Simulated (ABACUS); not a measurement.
Sb: geometry relaxation (part 4 of 5)

Sb (R-3m, 2 atoms in the cell); Kohn-Sham DFT of a periodic cell, PBE, SPMS ONCV 1.0 PBE, no spin polarisation (ABACUS 3.10.1); cutoff 1360.57 eV, 7×7×7 k-mesh, fermi-dirac of 0.05 eV. The structure derives from an entry of the Crystallography Open Database.

Geometry of the input (Å; fractional positions):
```
2.1542  1.2437  3.7580
-2.1542  1.2437  3.7580
0.0000  -2.4875  3.7580
Sb 0.7665  0.7665  0.7665
Sb 0.2335  0.2335  0.2335
```

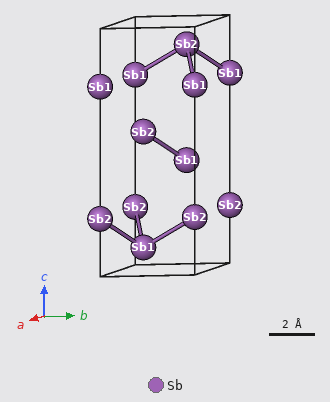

Figure 1. The structure as given in the input (ball-and-stick view of the cell 3 times as large as that of the calculation, set on its symmetry axes, seen slightly off an axis; atoms are numbered from 1 in the order of the input).

## What the program printed, continued
```
 LCAO ALGORITHM --------------- ION=   7  ELEC=   1--------------------------------

 Density error is 0.000217010129
----------------------------------------------------------
     Energy           Rydberg                 eV
----------------------------------------------------------
 E_KohnSham     -344.5523089698      -4687.8746610452
 E_Harris       -344.5531966969      -4687.8867391922
 E_Fermi        0.7356683465         10.0092813502
----------------------------------------------------------

[... 4 further cycles ...]
 LCAO ALGORITHM --------------- ION=   7  ELEC=   6--------------------------------

 Density error is 0.000000042641
----------------------------------------------------------
     Energy           Rydberg                 eV
----------------------------------------------------------
 E_KohnSham     -344.5523091838      -4687.8746639581
 E_KS(sigma->0) -344.5522846380      -4687.8743299944
 E_Harris       -344.5523086254      -4687.8746563596
 E_band         -24.7696120359       -337.0078609374
 E_one_elec     -130.7710173382      -1779.2309690569
 E_Hartree      78.9624992484        1074.3399180990
 E_xc           -81.6959507716       -1111.5304340207
 E_Ewald        -211.0477912307      -2871.4525110522
 E_entropy(-TS) -0.0000490917        -0.0006679273
 E_descf        0.0000000000         0.0000000000
 E_exx          0.0000000000         0.0000000000
 E_Fermi        0.7356822312         10.0094702611
----------------------------------------------------------

 charge density convergence is achieved
 final etot is -4687.87466395807 eV
 EFERMI = 10.00947026106 eV

 STATE ENERGY(eV) AND OCCUPATIONS    NSPIN == 1
[... levels at 44 further k points ...]

 correction force for each atom along direction 1 is -0.000000
 correction force for each atom along direction 2 is -0.000000
 correction force for each atom along direction 3 is 0.000000
------------------------------------------------------------------------------------------
 TOTAL-FORCE (eV/Angstrom)
------------------------------------------------------------------------------------------
                       Sb1         0.0000000000         0.0000000000         0.0029713933
                       Sb2         0.0000000000         0.0000000000        -0.0029713933
------------------------------------------------------------------------------------------

----------------------------------------------------------------
 TOTAL-STRESS (KBAR)
----------------------------------------------------------------
         0.0460833313         0.0000000000         0.0000000000
        -0.0000000000         0.0460833313        -0.0000000000
         0.0000000000         0.0000000000         0.8138672202
----------------------------------------------------------------
 TOTAL-PRESSURE: 0.302011 KBAR

 Largest gradient in force is 0.002971 eV/A.
 Threshold is 0.005000 eV/A.

 Largest gradient in stress is 0.813867 kbar.
 Threshold is 0.200000 kbar.

 Relaxation is not converged yet!
DIRECT COORDINATES
    atom                   x                   y                   z     mag                  vx                  vy                  vz
taud_Sb1            0.7664932825        0.7664932825        0.7664932825  0.0000        0.0000000000        0.0000000000        0.0000000000
taud_Sb2            0.2335067175        0.2335067175        0.2335067175  0.0000        0.0000000000        0.0000000000        0.0000000000

                          Volume (Bohr^3) = 435.403082
                             Volume (A^3) = 64.520003

 Lattice vectors: (Cartesian coordinate: in unit of a_0)
            +2.207539           +1.274523           +3.821972
            -2.207539           +1.274523           +3.821972
            +0.000000           -2.549047           +3.821972
 Reciprocal vectors: (Cartesian coordinate: in unit of 2 pi/a_0)
            +0.226497           +0.130768           +0.087215
            -0.226497           +0.130768           +0.087215
            +0.000000           -0.261536           +0.087215

 -------------------------------------------
 STEP OF RELAXATION : 8
 -------------------------------------------

[... set-up of the moved cell ...]

 LCAO ALGORITHM --------------- ION=   8  ELEC=   1--------------------------------

 Density error is 0.000008964601
----------------------------------------------------------
     Energy           Rydberg                 eV
----------------------------------------------------------
 E_KohnSham     -344.5523111449      -4687.8746906389
 E_Harris       -344.5526384469      -4687.8791438121
 E_Fermi        0.7361866856         10.0163337153
----------------------------------------------------------

[... 2 further cycles ...]
 LCAO ALGORITHM --------------- ION=   8  ELEC=   4--------------------------------

 Density error is 0.000000052612
----------------------------------------------------------
     Energy           Rydberg                 eV
----------------------------------------------------------
 E_KohnSham     -344.5523111451      -4687.8746906422
 E_KS(sigma->0) -344.5522861877      -4687.8743510793
 E_Harris       -344.5523104810      -4687.8746816070
 E_band         -24.7621348285       -336.9061283117
 E_one_elec     -130.7687762184      -1779.2004770573
 E_Hartree      78.9655542558        1074.3814836073
 E_xc           -81.6965986770       -1111.5392492264
 E_Ewald        -211.0524405907      -2871.5157688401
 E_entropy(-TS) -0.0000499148        -0.0006791256
 E_descf        0.0000000000         0.0000000000
 E_exx          0.0000000000         0.0000000000
 E_Fermi        0.7361834875         10.0162902030
----------------------------------------------------------

 charge density convergence is achieved
 final etot is -4687.87469064216 eV
 EFERMI = 10.01629020304 eV

 STATE ENERGY(eV) AND OCCUPATIONS    NSPIN == 1
[... levels at 44 further k points ...]

 correction force for each atom along direction 1 is 0.000000
 correction force for each atom along direction 2 is 0.000000
 correction force for each atom along direction 3 is 0.000000
------------------------------------------------------------------------------------------
 TOTAL-FORCE (eV/Angstrom)
------------------------------------------------------------------------------------------
                       Sb1         0.0000000000         0.0000000000        -0.0035722713
                       Sb2         0.0000000000         0.0000000000         0.0035722713
------------------------------------------------------------------------------------------

----------------------------------------------------------------
 TOTAL-STRESS (KBAR)
----------------------------------------------------------------
         0.5308566434         0.0000000000         0.0000000000
         0.0000000000         0.5308566433         0.0000000000
         0.0000000000         0.0000000000         0.9428409511
----------------------------------------------------------------
 TOTAL-PRESSURE: 0.668185 KBAR

 Largest gradient in force is 0.003572 eV/A.
 Threshold is 0.005000 eV/A.

 Largest gradient in stress is 0.942841 kbar.
 Threshold is 0.200000 kbar.

 Relaxation is not converged yet!
DIRECT COORDINATES
    atom                   x                   y                   z     mag                  vx                  vy                  vz
taud_Sb1            0.7665185005        0.7665185005        0.7665185005  0.0000        0.0000000000        0.0000000000        0.0000000000
taud_Sb2            0.2334814995        0.2334814995        0.2334814995  0.0000        0.0000000000        0.0000000000        0.0000000000

                          Volume (Bohr^3) = 435.706438
                             Volume (A^3) = 64.564956

 Lattice vectors: (Cartesian coordinate: in unit of a_0)
            +2.207553           +1.274531           +3.824586
            -2.207553           +1.274531           +3.824586
            +0.000000           -2.549063           +3.824586
 Reciprocal vectors: (Cartesian coordinate: in unit of 2 pi/a_0)
            +0.226495           +0.130767           +0.087155
            -0.226495           +0.130767           +0.087155
            +0.000000           -0.261534           +0.087155

 -------------------------------------------
 STEP OF RELAXATION : 9
 -------------------------------------------

[... set-up of the moved cell ...]

 LCAO ALGORITHM --------------- ION=   9  ELEC=   1--------------------------------

 Density error is 0.000041449758
----------------------------------------------------------
     Energy           Rydberg                 eV
----------------------------------------------------------
 E_KohnSham     -344.5523130342      -4687.8747163450
 E_Harris       -344.5542277337      -4687.9007671679
 E_Fermi        0.7355536458         10.0077207673
----------------------------------------------------------

[... 3 further cycles ...]
 LCAO ALGORITHM --------------- ION=   9  ELEC=   5--------------------------------

 Density error is 0.000000081600
----------------------------------------------------------
     Energy           Rydberg                 eV
----------------------------------------------------------
 E_KohnSham     -344.5523130408      -4687.8747164343
 E_KS(sigma->0) -344.5522877696      -4687.8743726021
 E_Harris       -344.5523157053      -4687.8747526867
 E_band         -24.7827278099       -337.1863101978
 E_one_elec     -130.8577135888      -1780.4105320602
 E_Hartree      78.9993121191        1074.8407829008
 E_xc           -81.6959971778       -1111.5310654093
 E_Ewald        -210.9978638510      -2870.7732142012
 E_entropy(-TS) -0.0000505424        -0.0006876644
 E_descf        0.0000000000         0.0000000000
 E_exx          0.0000000000         0.0000000000
 E_Fermi        0.7355314291         10.0074184932
----------------------------------------------------------

 charge density convergence is achieved
 final etot is -4687.87471643430 eV
 EFERMI = 10.00741849324 eV

 STATE ENERGY(eV) AND OCCUPATIONS    NSPIN == 1
[... levels at 44 further k points ...]

 correction force for each atom along direction 1 is 0.000000
 correction force for each atom along direction 2 is -0.000000
 correction force for each atom along direction 3 is 0.000000
------------------------------------------------------------------------------------------
 TOTAL-FORCE (eV/Angstrom)
------------------------------------------------------------------------------------------
                       Sb1         0.0000000000         0.0000000000        -0.0019858039
                       Sb2         0.0000000000         0.0000000000         0.0019858039
------------------------------------------------------------------------------------------

----------------------------------------------------------------
 TOTAL-STRESS (KBAR)
----------------------------------------------------------------
         0.3436196886        -0.0000000000         0.0000000000
         0.0000000000         0.3436196886        -0.0000000000
        -0.0000000000         0.0000000000         0.5893640582
----------------------------------------------------------------
 TOTAL-PRESSURE: 0.425534 KBAR

 Largest gradient in force is 0.001986 eV/A.
 Threshold is 0.005000 eV/A.

 Largest gradient in stress is 0.589364 kbar.
 Threshold is 0.200000 kbar.

 Relaxation is not converged yet!
DIRECT COORDINATES
    atom                   x                   y                   z     mag                  vx                  vy                  vz
taud_Sb1            0.7665617294        0.7665617294        0.7665617294  0.0000        0.0000000000        0.0000000000        0.0000000000
taud_Sb2            0.2334382706        0.2334382706        0.2334382706  0.0000        0.0000000000        0.0000000000        0.0000000000

                          Volume (Bohr^3) = 436.226825
                             Volume (A^3) = 64.642069

 Lattice vectors: (Cartesian coordinate: in unit of a_0)
            +2.207577           +1.274545           +3.829072
            -2.207577           +1.274545           +3.829072
            +0.000000           -2.549090           +3.829072
 Reciprocal vectors: (Cartesian coordinate: in unit of 2 pi/a_0)
            +0.226493           +0.130766           +0.087053
            -0.226493           +0.130766           +0.087053
            +0.000000           -0.261531           +0.087053

 -------------------------------------------
 STEP OF RELAXATION : 10
 -------------------------------------------

[... set-up of the moved cell ...]

 LCAO ALGORITHM --------------- ION=  10  ELEC=   1--------------------------------

 Density error is 0.000024255242
----------------------------------------------------------
     Energy           Rydberg                 eV
----------------------------------------------------------
 E_KohnSham     -344.5523144396      -4687.8747354668
 E_Harris       -344.5519550149      -4687.8698452420
 E_Fermi        0.7344130470         9.9922021245
----------------------------------------------------------

[... 3 further cycles ...]
 LCAO ALGORITHM --------------- ION=  10  ELEC=   5--------------------------------

 Density error is 0.000000025409
----------------------------------------------------------
     Energy           Rydberg                 eV
----------------------------------------------------------
 E_KohnSham     -344.5523144399      -4687.8747354701
 E_KS(sigma->0) -344.5522886124      -4687.8743840694
 E_Harris       -344.5523145188      -4687.8747365438
 E_band         -24.8179926385       -337.6661128062
 E_one_elec     -131.0101776978      -1782.4849126822
 E_Hartree      79.0572084181        1075.6285024591
 E_xc           -81.6949691138       -1111.5170778823
 E_Ewald        -210.9043243914      -2869.5005445634
 E_entropy(-TS) -0.0000516549        -0.0007028014
 E_descf        0.0000000000         0.0000000000
 E_exx          0.0000000000         0.0000000000
 E_Fermi        0.7344139105         9.9922138734
----------------------------------------------------------

 charge density convergence is achieved
 final etot is -4687.87473547014 eV
 EFERMI = 9.99221387340 eV

 STATE ENERGY(eV) AND OCCUPATIONS    NSPIN == 1
 1/44 kpoint (Cartesian) = 0.00000 0.00000 0.00000 (1717 pws)
       1     -19.362956       0.005831
       2     -19.362956       0.005831
       3     -19.291900       0.005831
       4     -19.291900       0.005831
       5     -19.262537       0.005831
       6     -19.201617       0.005831
       7     -19.201617       0.005831
       8     -19.188206       0.005831
       9     -19.135070       0.005831
      10     -19.135070       0.005831
      11      -2.222415       0.005831
      12       4.841725       0.005831
      13       8.185325       0.005831
      14       8.348918       0.005831
      15       8.348918       0.005831
      16      12.110991       0.000000
      17      12.728876       0.000000
      18      12.728876       0.000000
      19      15.341296       0.000000

 2/44 kpoint (Cartesian) = 0.03236 0.01868 0.01244 (1721 pws)
       1     -19.356896       0.034985
       2     -19.353613       0.034985
       3     -19.288732       0.034985
       4     -19.286590       0.034985
       5     -19.259048       0.034985
       6     -19.205666       0.034985
       7     -19.203916       0.034985
       8     -19.192823       0.034985
       9     -19.143955       0.034985
      10     -19.141812       0.034985
      11      -2.015672       0.034985
      12       4.109567       0.034985
      13       8.199353       0.034985
      14       8.294117       0.034985
      15       8.586427       0.034985
      16      11.934931       0.000000
      17      12.227368       0.000000
      18      12.232087       0.000000
      19      15.214831       0.000000

 3/44 kpoint (Cartesian) = 0.06471 0.03736 0.02487 (1724 pws)
       1     -19.341559       0.034985
       2     -19.327787       0.034985
       3     -19.280800       0.034985
       4     -19.272072       0.034985
       5     -19.249546       0.034985
       6     -19.216911       0.034985
       7     -19.212587       0.034985
       8     -19.204585       0.034985
       9     -19.166241       0.034985
      10     -19.159003       0.034985
      11      -1.402710       0.034985
      12       2.612835       0.034985
      13       8.214409       0.034985
      14       8.214459       0.034985
      15       9.024055       0.034985
      16      11.073882       0.000000
      17      11.210320       0.000000
      18      11.278068       0.000000
      19      16.299795       0.000000

 4/44 kpoint (Cartesian) = 0.09707 0.05604 0.03731 (1725 pws)
       1     -19.326800       0.034985
       2     -19.295342       0.034985
       3     -19.271730       0.034985
       4     -19.252977       0.034985
       5     -19.242252       0.034985
       6     -19.232389       0.034985
       7     -19.232189       0.034985
       8     -19.211936       0.034985
       9     -19.187653       0.034985
      10     -19.176204       0.034985
      11      -0.439228       0.034985
      12       1.090397       0.034985
      13       8.194915       0.034985
      14       8.328933       0.034985
      15       9.488283       0.034984
      16      10.149943       0.001431
      17      10.417684       0.000007
      18      10.640760       0.000000
      19      17.861225       0.000000

 5/44 kpoint (Cartesian) = 0.00000 0.03736 0.02487 (1713 pws)
       1     -19.362162       0.034985
       2     -19.345229       0.034985
       3     -19.290010       0.034985
       4     -19.284492       0.034985
       5     -19.258004       0.034985
       6     -19.207681       0.034985
       7     -19.203697       0.034985
       8     -19.192459       0.034985
       9     -19.153448       0.034985
      10     -19.135600       0.034985
      11      -1.958864       0.034985
      12       4.036654       0.034985
      13       7.701402       0.034985
      14       7.904929       0.034985
      15       9.442011       0.034985
      16      10.874340       0.000000
      17      12.460684       0.000000
      18      13.114320       0.000000
      19      15.086413       0.000000

 6/44 kpoint (Cartesian) = 0.03236 0.05604 0.03731 (1719 pws)
       1     -19.354153       0.069971
       2     -19.324633       0.069971
       3     -19.284238       0.069971
       4     -19.275335       0.069971
       5     -19.250655       0.069971
       6     -19.217200       0.069971
       7     -19.207870       0.069971
       8     -19.200378       0.069971
       9     -19.172878       0.069971
      10     -19.143840       0.069971
      11      -1.500065       0.069971
      12       3.042604       0.069971
      13       7.357543       0.069971
      14       7.645334       0.069971
      15       9.025441       0.069971
      16      11.003194       0.000000
      17      12.439738       0.000000
      18      12.792437       0.000000
      19      14.645024       0.000000

[... levels at 38 further k points ...]

 correction force for each atom along direction 1 is -0.000000
 correction force for each atom along direction 2 is 0.000000
 correction force for each atom along direction 3 is 0.000000
------------------------------------------------------------------------------------------
 TOTAL-FORCE (eV/Angstrom)
------------------------------------------------------------------------------------------
                       Sb1         0.0000000000         0.0000000000         0.0007748992
                       Sb2         0.0000000000         0.0000000000        -0.0007748992
------------------------------------------------------------------------------------------

----------------------------------------------------------------
 TOTAL-STRESS (KBAR)
----------------------------------------------------------------
         0.0247121224         0.0000000000         0.0000000000
         0.0000000000         0.0247121224         0.0000000000
         0.0000000000         0.0000000000        -0.0118461195
----------------------------------------------------------------
 TOTAL-PRESSURE: 0.012526 KBAR

 Largest gradient in force is 0.000775 eV/A.
 Threshold is 0.005000 eV/A.

 Largest gradient in stress is 0.024712 kbar.
 Threshold is 0.200000 kbar.

 Relaxation is converged!

 --------------------------------------------
 !FINAL_ETOT_IS -4687.8747354701372387 eV
 --------------------------------------------
```

Time and hardware: the PBE cell relaxation behind this (2 atoms in its input) took 36 s of wall time on 4 MPI ranks of AMD EPYC 9R14 (Zen 4). The host was shared with other jobs.
